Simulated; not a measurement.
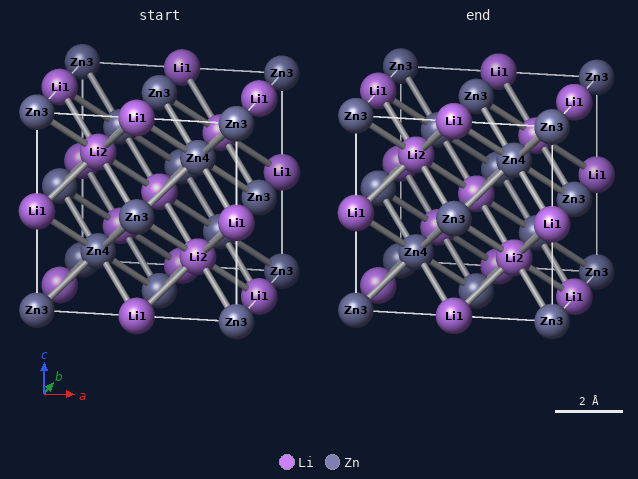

The structure of crystalline LiZn (set up in Fd-3m) before (left) and after (right) a relaxation, at one scale.

Style: ball-and-stick. Shown: the conventional cell (4 times the calculation's cell), slightly off an axis. Lengths and directions refer to the drawn axes.

Case: relaxed again under DFT PBEsol, scalar-relativistic, plane waves, PAW.

These are results of an electronic-structure code, DFT PBEsol, scalar-relativistic, plane waves, PAW, not measurements. Settings: plane-wave cutoff 420 eV; k-point mesh 12 × 12 × 12; occupations gaussian; smearing width 0.1 eV; no spin polarisation; cell and atoms relaxed; force threshold 0.005 eV/Å; at most 50 steps.

Describe what moved and what it gained.

Answer. The atoms keep their places relative to the cell (all moves are under 0.005 Å). Cell: a = b = c 6.161 → 6.055 Å (−1.7 %). Volume −5.1 %. Near-neighbour distances that change, for instance: Li1–Zn4 2.668 → 2.622 Å, Zn3–Zn4 2.668 → 2.622 Å, Li1–Li2 2.668 → 2.622 Å. The space group stays Fd-3m (No. 227). After 3 accepted moves (4 points after the start) the energy has fallen by 5.4 meV per atom. All forces vanish by symmetry, so only the cell relaxes. The pressure goes from −2.22 to 0.00 GPa. At 1 point the geometry stayed and the basis and grid were re-selected for the new cell (energy shift of 0.2 meV per atom at most each time).

Run time: the PBEsol cell relaxation behind this (4 atoms in its input) needed 23 s on one thread of Intel Xeon Platinum 8375C (Ice Lake), with a peak memory of 0.41 GiB. The command was `dft run input.yaml --threads 1 --pin off --max-ram 2560MiB --backend cpu --events-out ev --progress --plain --runs-dir out`. The host was shared with other jobs. The program was a development build.
